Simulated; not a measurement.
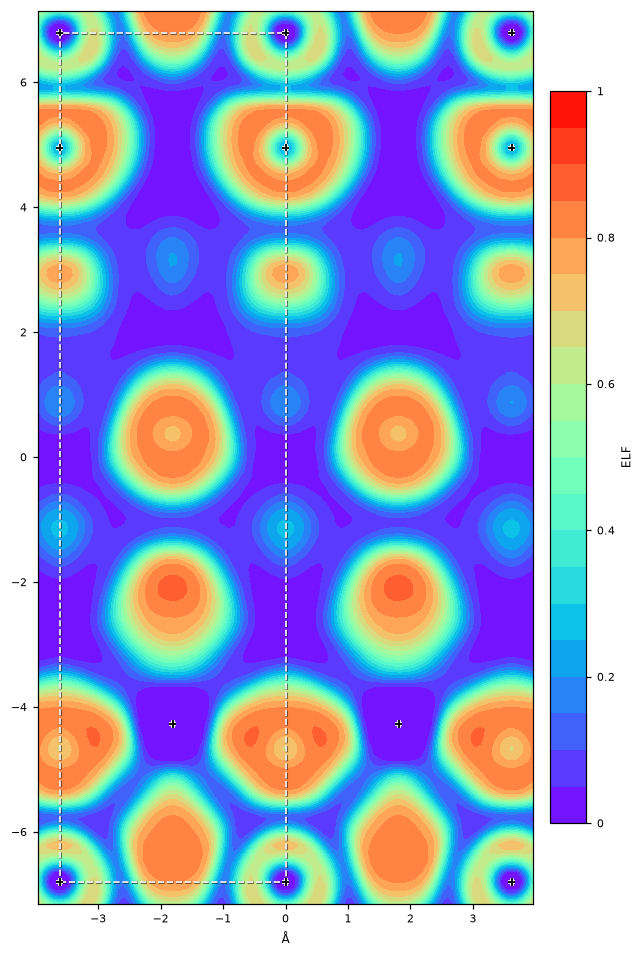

The ELF on a plane through atoms (crosses mark nuclei in the plane).

Theory: DFT PBE, scalar-relativistic, plane waves, PAW.

Candidates:
A. TiAl$_{2}$O$_{5}$, a = 3.62 Å, b = 9.45 Å, c = 9.77 Å, α = 90.00°, β = 90.00°, γ = 90.00°. Space group Cmcm; a generated structure, not necessarily the stable one; computed without spin polarisation.
B. MnGa$_{7}$P$_{8}$ (cell with a defect), a = 7.79 Å, b = 7.79 Å, c = 7.79 Å, α = 60.00°, β = 60.00°, γ = 60.00°. Spin-polarised.
C. GaP, a = 5.51 Å, b = 5.51 Å, c = 5.51 Å, α = 90.00°, β = 90.00°, γ = 90.00°. Space group F-43m.

Which candidate gave the map?

Candidate A: TiAl$_{2}$O$_{5}$ on the (011) plane of the conventional cell, which holds Ti, Al and O. Ti–O (1.84 Å): the ELF peaks at about 0.80 in the valence shell of O, 0.6 Å from its nucleus, and is about 0.25 at the midpoint; no shared electron pair shows on this line.

Timing: 3 timed runs behind this (inputs of 2 to 16 atoms) took 8.2 s to 9.4 min of wall time each, on 1 to 4 threads of Arm Neoverse V2 or Intel Xeon at 2.5 GHz (Skylake/Cascade Lake). The hosts were shared, and the program was a development build.
